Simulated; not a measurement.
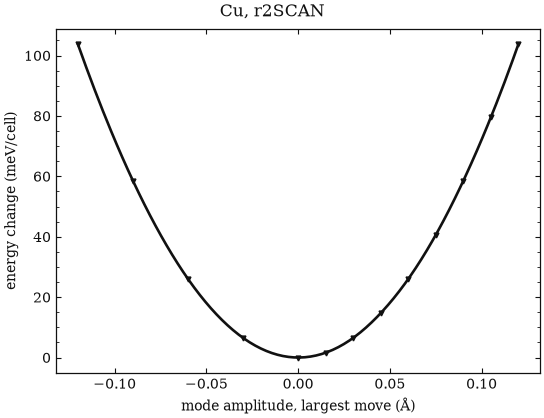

Plotted: energy change against mode amplitude for Cu, space group I4/mmm (No. 139).

The given structure:
```
CELL_PARAMETERS angstrom
1.44279 -1.44279 -1.37608
1.44279 1.44279 -1.37608
2.88559 0.00000 2.75216
ATOMIC_POSITIONS crystal
Cu 0.00000 0.00000 0.00000
Cu 0.50000 0.50000 0.50000
```

Displacement pattern for amplitude 1 (x, y, z for each atom, in the order of the cell):
```
atom     x      y     z
 Cu1  0.00   1.00  0.00
 Cu2  0.00  -1.00  0.00
```

Method: a normal mode of the cell frozen into a crystal at growing amplitude, by plane-wave density functional theory with PAW datasets, free energies less that of the undisturbed cell; scalar-relativistic. Level: r2SCAN, no spin polarisation.

- wave cutoff: 500 eV
- k mesh: 20×20×12
- occupations: Gaussian
- smearing width: 0.15 eV
- k shift: (0, 0, 0) (mesh steps)
- start: as given

The points at mode amplitude −0.09, −0.03, 0.06 and 0.12 follow from computed ones by symmetry.

> Is the starting structure at a minimum along this coordinate?

Yes: the energy rises on both sides of the starting structure, which is therefore a minimum along this path.

> What does the calculation give for the harmonic force constant k (E = k x²/2 near the start)?

14.5 eV/Å².

> What does the calculation give for the phonon wavenumber?

176 cm⁻¹.

Note: reference crystal is not relaxed.

Run times: 9 of the runs behind this (r2SCAN single point; inputs of 2 atoms) took 63 s to 1.7 min of wall time each (median 71 s), on 2 threads of Intel Xeon at 2.5 GHz (Skylake/Cascade Lake). Launch command: `dft run input.yaml --threads 2 --pin off --max-ram 5120MiB --backend cpu --events-out ev --progress --plain --runs-dir out`. The hosts were shared, so the times are rough. The program was a development build.
